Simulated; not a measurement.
# Geometry relaxation, with input and output: AlAs (part 1 of 2)

System: AlAs (2 atoms in the cell).
Method: DFT PBEsol, scalar-relativistic, plane waves, PAW, no spin polarisation.

The structure derives from an entry of the Crystallography Open Database. It belongs to a series of runs on one base structure; here: relaxed at 30 GPa.

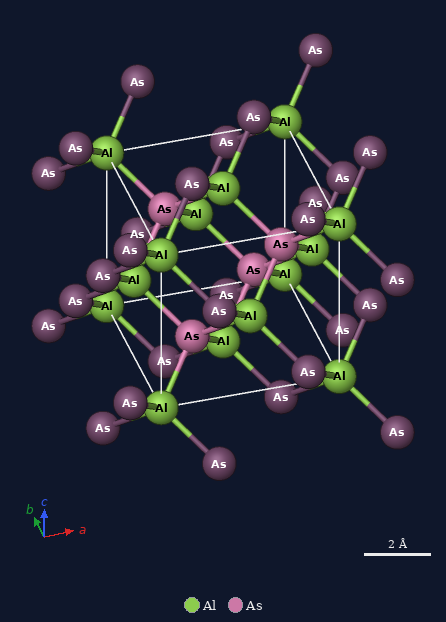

**Figure 1.** The starting structure (ball-and-stick view of the cell 4 times as large as that of the calculation, set on its symmetry axes, seen at an oblique angle; neighbours outside the cell are drawn fainter).

## The input
```yaml
crystal:
  lattice:
    - [0.0, 2.8372982417, 2.8372982417]
    - [2.8372982417, 0.0, 2.8372982417]
    - [2.8372982417, 2.8372982417, 0.0]
  atoms:
    - { symbol: Al, position: [0.0, 0.0, 0.0] }
    - { symbol: As, position: [0.75, 0.75, 0.75] }
basis:
  ecutwfc: 420
kpoints:
  mp_grid: { grid: [8, 8, 8] }
hamiltonian:
  xc: pbesol
scf:
  occupations: { method: fixed }
output:
  forces: true
  stress: true
  eigenvalues: true
relax:
  adjacent_minimum: "off"
  f_tol: 0.001
  max_steps: 60
  cell: { stress_tol: 0.02, p_target: 30.0 }
```

Run on 1 thread of Intel Xeon @ 2.90GHz (Ice Lake), 64 GiB of memory available, shared host.

Run as:
```bash
dft run input.yaml --threads 1 --pin off --max-ram 3072MiB --backend cpu --events-out ev --progress --plain --runs-dir out
```

## The program's output
```
Engine: dft, x86_64-unknown-linux-gnu
Pseudopotentials: kind: paw
Pseudopotential: Al, paw, valence charge 3, recommended cutoff 420 eV (normal), Al.paw
Pseudopotential: As, paw, valence charge 15, recommended cutoff 420 eV (normal), As.paw
Functional definition: PBEsol
  exchange = pbesol_x
  correlation = pbesol_c
Crystal: 2 atoms, lattice volume = 45.682 Å³
Basis set: ecut = 420 eV, 893 PW (Γ), exchange–correlation on 54×54×54 points (8 copies of the dense FFT grid, shifted against one another)
Bands: 13, of which v1, the nominal top of the filled ones, is band 9 counted from 1 (8 counted from 0)
Symmetry: 24 space group operations
Space group: F-43m (ITA 216), of the structure as read, at distance tolerance 3.6e-5 Å
k-points: 29 of 512 (time reversal used)
Non-local potential: Al, projectors of the file, l = 0: 2, l = 1: 2, l = 2: 1
Non-local potential: As, projectors of the file, l = 0: 2, l = 1: 2, l = 2: 3, l = 3: 1
PAW form: soft (Blöchl's): semilocal exchange-correlation on the pseudo side does not see the compensation charge
PAW frozen core: Al, regenerated for the run's functional, and the local potential with it (the file was generated under x = pbe(κ = 0.804, μ = 0.2195149727645171), c = pbe(β = 0.06672455060314922))
PAW frozen core: As, regenerated for the run's functional, and the local potential with it (the file was generated under x = pbe(κ = 0.804, μ = 0.2195149727645171), c = pbe(β = 0.06672455060314922))
PAW one-centre angular grid: Al, 110 points (default); XC on 64 Gauss nodes
PAW one-centre angular grid: As, 590 points (default); XC on 64 Gauss nodes
Initial density: superposition of atomic densities (neutral atoms: chi_scale 0, normalization atom), corrected by the library's trained network
Initial wavefunctions: pseudopotential atomic-orbital guess
Functional: x = pbesol(κ = 0.804, μ = 0.12345679012345678), c = pbesol(β = 0.046)
SCF iter   1: F=—  HF=-5338.444001 eV  |F-HF|=—  |Δ(HF+E_count)|=         —  Δρ=2.73e-3  dr2=6.04e-3  ethr=1.77e-3  ⟨swp⟩=4.8  Hψ=1950  notcnv=0  defer=49
preconditioner: auto → none  [insulator: Δε(μ)=1.303 eV  Ē_g=9.819 eV  n_scr=14 (ndim 8)  ℏωp=15.5 eV  f_vac=0.006  ε∞_Penn≈3.5]
SCF iter   2: F=—  HF=-5338.442128 eV  |F-HF|=—  |Δ(HF+E_count)|=   1.87e-3  Δρ=1.11e-3  dr2=5.73e-4  ethr=3.36e-5  ⟨swp⟩=2.7  Hψ=784  notcnv=0  defer=52
SCF iter   3: F=—  HF=-5338.442124 eV  |F-HF|=—  |Δ(HF+E_count)|=   4.02e-6  Δρ=3.54e-4  dr2=5.52e-5  ethr=3.18e-6  ⟨swp⟩=3.0  Hψ=553  notcnv=0  defer=52
SCF iter   4: F=—  HF=-5338.442104 eV  |F-HF|=—  |Δ(HF+E_count)|=   2.05e-5  Δρ=8.22e-5  dr2=1.71e-6  ethr=3.07e-7  ⟨swp⟩=2.6  Hψ=579  notcnv=0
SCF iter   5: F=—  HF=-5338.442105 eV  |F-HF|=—  |Δ(HF+E_count)|=   8.16e-7  Δρ=1.05e-5  dr2=2.77e-8  ethr=9.50e-9  ⟨swp⟩=2.0  Hψ=621  notcnv=0
SCF iter   6: F=-5338.442105 eV  HF=-5338.442105 eV  |F-HF|=5.96e-9  |Δ(HF+E_count)|=   9.15e-8  Δρ=3.19e-6  dr2=3.03e-9  ethr=1.54e-10  ⟨swp⟩=6.0  Hψ=1792  notcnv=0
SCF 1 converged in 6 iterations: F = -5338.442105 eV  dr2 = 3.03e-9
  greatest PAW one-centre occupation: 0.999 electrons in one spin orbital (limit 2), on the As atom at site 1 (counted from 0), in its partial waves of l = 2
relax step   1: F+E_penalty+E_count = -5338.44210454 eV  Δ(F+E_penalty+E_count) = +0.000e0 eV  max|allowed force component| = 9.830e-17 eV/Å  Δτ_max = 0.0000 Å  P = +0.003 GPa  Ω = 45.682 Å³  (6 SCF iters, dr2 threshold 1.00e-7 eV, accepted)
Crystal: 2 atoms, lattice volume = 39.321 Å³
Basis set: ecut = 420 eV, 749 PW (Γ), exchange–correlation on 54×54×54 points (8 copies of the dense FFT grid, shifted against one another)
Initial density: handed on by an earlier stage of this run
Initial wavefunctions: those handed on with the density
iter 1 solved again at ethr=1.64e-4 eV; its pass at ethr=3.10e-3 eV (dr2=2.95e-2 eV) is discarded
SCF iter   1: F=—  HF=-5338.194873 eV  |F-HF|=—  |Δ(HF+E_count)|=         —  Δρ=7.26e-3  dr2=2.94e-2  ethr=1.64e-4  ⟨swp⟩=1.0  Hψ=2365  notcnv=0  defer=32
preconditioner: auto → none  [insulator: Δε(μ)=1.147 eV  Ē_g=10.692 eV  n_scr=14 (ndim 8)  ℏωp=16.7 eV  f_vac=0.000  ε∞_Penn≈3.5]
SCF iter   2: F=—  HF=-5338.184963 eV  |F-HF|=—  |Δ(HF+E_count)|=   9.91e-3  Δρ=2.88e-3  dr2=3.26e-3  ethr=1.63e-4  ⟨swp⟩=2.4  Hψ=534  notcnv=0  defer=51
SCF iter   3: F=—  HF=-5338.183967 eV  |F-HF|=—  |Δ(HF+E_count)|=   9.96e-4  Δρ=6.13e-4  dr2=2.02e-4  ethr=1.81e-5  ⟨swp⟩=3.0  Hψ=703  notcnv=0  defer=51
SCF iter   4: F=—  HF=-5338.183873 eV  |F-HF|=—  |Δ(HF+E_count)|=   9.41e-5  Δρ=1.99e-4  dr2=9.33e-6  ethr=1.12e-6  ⟨swp⟩=2.0  Hψ=701  notcnv=0  defer=50
SCF iter   5: F=—  HF=-5338.183865 eV  |F-HF|=—  |Δ(HF+E_count)|=   8.20e-6  Δρ=2.04e-5  dr2=8.61e-8  ethr=1.11e-9  ⟨swp⟩=5.2  Hψ=2157  notcnv=0
SCF iter   6: F=-5338.183865 eV  HF=-5338.183865 eV  |F-HF|=2.74e-9  |Δ(HF+E_count)|=   4.00e-8  Δρ=4.29e-6  dr2=3.84e-9  ethr=4.78e-10  ⟨swp⟩=2.0  Hψ=1392  notcnv=0
SCF 2 converged in 6 iterations: F = -5338.183865 eV  dr2 = 3.84e-9
relax step   2: F+E_penalty+E_count = -5338.18386521 eV  Δ(F+E_penalty+E_count) = +2.582e-1 eV  max|allowed force component| = 6.245e-17 eV/Å  Δτ_max = 0.0000 Å  P = +14.855 GPa  Ω = 39.321 Å³  energy of the carried Pulay correction = +1.162e-3 eV  (6 SCF iters, dr2 threshold 2.00e-7 eV, accepted)
Crystal: 2 atoms, lattice volume = 34.452 Å³
Basis set: ecut = 420 eV, 645 PW (Γ), exchange–correlation on 54×54×54 points (8 copies of the dense FFT grid, shifted against one another)
iter 1 solved again at ethr=1.41e-4 eV; its pass at ethr=3.10e-3 eV (dr2=2.54e-2 eV) is discarded
SCF iter   1: F=—  HF=-5337.446643 eV  |F-HF|=—  |Δ(HF+E_count)|=         —  Δρ=7.63e-3  dr2=2.53e-2  ethr=1.41e-4  ⟨swp⟩=1.0  Hψ=2364  notcnv=0  defer=36
preconditioner: auto → none  [insulator: Δε(μ)=0.823 eV  Ē_g=11.446 eV  n_scr=14 (ndim 8)  ℏωp=17.9 eV  f_vac=0.000  ε∞_Penn≈3.4]
SCF iter   2: F=—  HF=-5337.437113 eV  |F-HF|=—  |Δ(HF+E_count)|=   9.53e-3  Δρ=3.05e-3  dr2=2.86e-3  ethr=1.41e-4  ⟨swp⟩=2.4  Hψ=542  notcnv=0  defer=52
SCF iter   3: F=—  HF=-5337.436029 eV  |F-HF|=—  |Δ(HF+E_count)|=   1.08e-3  Δρ=6.03e-4  dr2=1.58e-4  ethr=1.59e-5  ⟨swp⟩=2.0  Hψ=702  notcnv=0  defer=52
SCF iter   4: F=—  HF=-5337.435906 eV  |F-HF|=—  |Δ(HF+E_count)|=   1.23e-4  Δρ=2.06e-4  dr2=8.33e-6  ethr=8.78e-7  ⟨swp⟩=2.0  Hψ=702  notcnv=0  defer=50
SCF iter   5: F=-5337.435914 eV  HF=-5337.435914 eV  |F-HF|=3.40e-8  |Δ(HF+E_count)|=   8.77e-6  Δρ=2.13e-5  dr2=9.03e-8  ethr=1.11e-9  ⟨swp⟩=5.9  Hψ=2260  notcnv=0
SCF 3 converged in 5 iterations: F = -5337.435914 eV  dr2 = 9.03e-8
relax step   3: F+E_penalty+E_count = -5337.43591445 eV  Δ(F+E_penalty+E_count) = +7.480e-1 eV  max|allowed force component| = 9.758e-18 eV/Å  Δτ_max = 0.0000 Å  P = +36.515 GPa  Ω = 34.452 Å³  energy of the carried Pulay correction = +2.176e-3 eV  (5 SCF iters, dr2 threshold 2.00e-7 eV, accepted)
Crystal: 2 atoms, lattice volume = 35.785 Å³
Basis set: ecut = 420 eV, 725 PW (Γ), exchange–correlation on 54×54×54 points (8 copies of the dense FFT grid, shifted against one another)
iter 1 solved again at ethr=1.34e-5 eV; its pass at ethr=3.10e-3 eV (dr2=2.41e-3 eV) is discarded
SCF iter   1: F=—  HF=-5337.709360 eV  |F-HF|=—  |Δ(HF+E_count)|=         —  Δρ=2.30e-3  dr2=2.39e-3  ethr=1.34e-5  ⟨swp⟩=1.6  Hψ=2313  notcnv=0  defer=42
preconditioner: auto → none  [insulator: Δε(μ)=0.808 eV  Ē_g=11.172 eV  n_scr=14 (ndim 8)  ℏωp=17.6 eV  f_vac=0.000  ε∞_Penn≈3.5]
SCF iter   2: F=—  HF=-5337.708553 eV  |F-HF|=—  |Δ(HF+E_count)|=   8.07e-4  Δρ=9.37e-4  dr2=2.86e-4  ethr=1.33e-5  ⟨swp⟩=2.5  Hψ=544  notcnv=0  defer=52
SCF iter   3: F=—  HF=-5337.708460 eV  |F-HF|=—  |Δ(HF+E_count)|=   9.26e-5  Δρ=1.85e-4  dr2=1.57e-5  ethr=1.59e-6  ⟨swp⟩=3.0  Hψ=701  notcnv=0  defer=51
SCF iter   4: F=—  HF=-5337.708454 eV  |F-HF|=—  |Δ(HF+E_count)|=   6.28e-6  Δρ=5.65e-5  dr2=6.99e-7  ethr=8.70e-8  ⟨swp⟩=2.0  Hψ=638  notcnv=0  defer=1
SCF iter   5: F=-5337.708454 eV  HF=-5337.708454 eV  |F-HF|=5.13e-9  |Δ(HF+E_count)|=   1.27e-7  Δρ=6.67e-6  dr2=7.67e-9  ethr=1.11e-9  ⟨swp⟩=6.1  Hψ=1937  notcnv=0
SCF 4 converged in 5 iterations: F = -5337.708454 eV  dr2 = 7.67e-9
relax step   4: F+E_penalty+E_count = -5337.70845433 eV  Δ(F+E_penalty+E_count) = -2.725e-1 eV  max|allowed force component| = 2.205e-17 eV/Å  Δτ_max = 0.0000 Å  P = +29.289 GPa  Ω = 35.785 Å³  energy of the carried Pulay correction = +1.886e-3 eV  (5 SCF iters, dr2 threshold 2.00e-7 eV, accepted)
Crystal: 2 atoms, lattice volume = 35.645 Å³
iter 1 solved again at ethr=1.45e-7 eV; its pass at ethr=3.10e-3 eV (dr2=2.61e-5 eV) is discarded
SCF iter   1: F=—  HF=-5337.682542 eV  |F-HF|=—  |Δ(HF+E_count)|=         —  Δρ=2.35e-4  dr2=2.47e-5  ethr=1.45e-7  ⟨swp⟩=2.9  Hψ=2168  notcnv=0  defer=8
preconditioner: auto → none  [insulator: Δε(μ)=0.825 eV  Ē_g=11.208 eV  n_scr=14 (ndim 8)  ℏωp=17.6 eV  f_vac=0.000  ε∞_Penn≈3.5]
SCF iter   2: F=—  HF=-5337.682537 eV  |F-HF|=—  |Δ(HF+E_count)|=   5.25e-6  Δρ=9.42e-5  dr2=2.86e-6  ethr=1.37e-7  ⟨swp⟩=2.6  Hψ=492  notcnv=0  defer=7
SCF iter   3: F=—  HF=-5337.682535 eV  |F-HF|=—  |Δ(HF+E_count)|=   1.04e-6  Δρ=1.84e-5  dr2=1.60e-7  ethr=1.11e-9  ⟨swp⟩=5.3  Hψ=2226  notcnv=0
SCF iter   4: F=-5337.682535 eV  HF=-5337.682535 eV  |F-HF|=8.00e-11  |Δ(HF+E_count)|=   1.19e-7  Δρ=6.04e-6  dr2=7.92e-9  ethr=8.92e-10  ⟨swp⟩=4.8  Hψ=1522  notcnv=0
SCF 5 converged in 4 iterations: F = -5337.682535 eV  dr2 = 7.92e-9
relax step   5: F+E_penalty+E_count = -5337.68253538 eV  Δ(F+E_penalty+E_count) = +2.592e-2 eV  max|allowed force component| = 3.838e-17 eV/Å  Δτ_max = 0.0000 Å  P = +29.996 GPa  Ω = 35.645 Å³  energy of the carried Pulay correction = +1.917e-3 eV  (4 SCF iters, dr2 threshold 2.00e-7 eV, accepted)
Basis set: ecut = 420 eV, 725 PW (Γ), exchange–correlation on 50×50×50 points (8 copies of the dense FFT grid, shifted against one another)
Initial wavefunctions: pseudopotential atomic-orbital guess (no wavefunctions were taken with the density)
iter 1 solved again at ethr=6.71e-8 eV; its pass at ethr=3.10e-3 eV (dr2=1.21e-5 eV) is discarded
SCF iter   1: F=—  HF=-5337.681719 eV  |F-HF|=—  |Δ(HF+E_count)|=         —  Δρ=7.80e-5  dr2=5.20e-7  ethr=6.71e-8  ⟨swp⟩=2.1  Hψ=2871  notcnv=0  defer=53
preconditioner: auto → none  [insulator: Δε(μ)=0.823 eV  Ē_g=11.207 eV  n_scr=14 (ndim 8)  ℏωp=17.6 eV  f_vac=0.000  ε∞_Penn≈3.5]
SCF iter   2: F=—  HF=-5337.681701 eV  |F-HF|=—  |Δ(HF+E_count)|=   1.75e-5  Δρ=4.79e-5  dr2=3.18e-7  ethr=2.89e-9  ⟨swp⟩=2.0  Hψ=638  notcnv=0  defer=27
SCF iter   3: F=—  HF=-5337.681701 eV  |F-HF|=—  |Δ(HF+E_count)|=   1.67e-7  Δρ=1.55e-5  dr2=2.82e-8  ethr=1.77e-9  ⟨swp⟩=2.0  Hψ=488  notcnv=0  defer=27
SCF iter   4: F=—  HF=-5337.681701 eV  |F-HF|=—  |Δ(HF+E_count)|=   1.58e-8  Δρ=2.69e-6  dr2=7.23e-10  ethr=1.57e-10  ⟨swp⟩=2.0  Hψ=631  notcnv=0  defer=27
SCF iter   5: F=—  HF=-5337.681701 eV  |F-HF|=—  |Δ(HF+E_count)|=  8.93e-10  Δρ=2.46e-7  dr2=8.63e-12  ethr=4.01e-12  ⟨swp⟩=2.0  Hψ=487  notcnv=0  defer=27
SCF iter   6: F=-5337.681701 eV  HF=-5337.681701 eV  |F-HF|=1.82e-12  |Δ(HF+E_count)|=  1.09e-11  Δρ=2.77e-8  dr2=1.21e-13  ethr=1.00e-12  ⟨swp⟩=7.3  Hψ=1979  notcnv=0
SCF 6 converged in 6 iterations: F = -5337.681701 eV  dr2 = 1.21e-13
relax step   6: F+E_penalty+E_count = -5337.68170134 eV  Δ(F+E_penalty+E_count) = +8.340e-4 eV  max|allowed force component| = 3.397e-17 eV/Å  Δτ_max = 0.0000 Å  P = +29.969 GPa  Ω = 35.645 Å³  stress off target by 3.14e-2 GPa  SCF on the basis re-selected at this cell (its energy is not comparable with the rows above)  (6 SCF iters)
basis re-selected at this cell: Δ(F+E_penalty+E_count) = +8.340e-4 eV, ΔP = -0.027 GPa vs the last step (what re-selecting the basis moved, of the pressure what is left beyond the Pulay correction that the steps carried, after the strain that the cell walked since its last selection, with what the two solves' SCF thresholds leave and, on support functions, any second-order correction that the steps lacked; it is no measure of the basis error at this ecutwfc). The dense FFT grid was sized anew with the basis: this SCF ran on 25×25×25 points, the steps before it on 27×27×27, so part of this shift can come from that change (see relax.cell in the input reference). This SCF's stress stands 3.14e-2 GPa from its target on what of the cell is left free (relax.cell.stress_tol is 2.00e-2 GPa) and its largest allowed force component is 3.40e-17 eV/Å (relax.f_tol is 1.00e-3 eV/Å): not within both, so this SCF does not close the relaxation
Crystal: 2 atoms, lattice volume = 35.639 Å³
iter 1 solved again at ethr=2.79e-10 eV; its pass at ethr=3.10e-3 eV (dr2=5.03e-8 eV) is discarded
```

The PBEsol cell relaxation behind this (2 atoms in its input) took 20 s (wall time) on one thread of Intel Xeon Platinum 8375C (Ice Lake). The machine was shared with other jobs. The program was a development build.
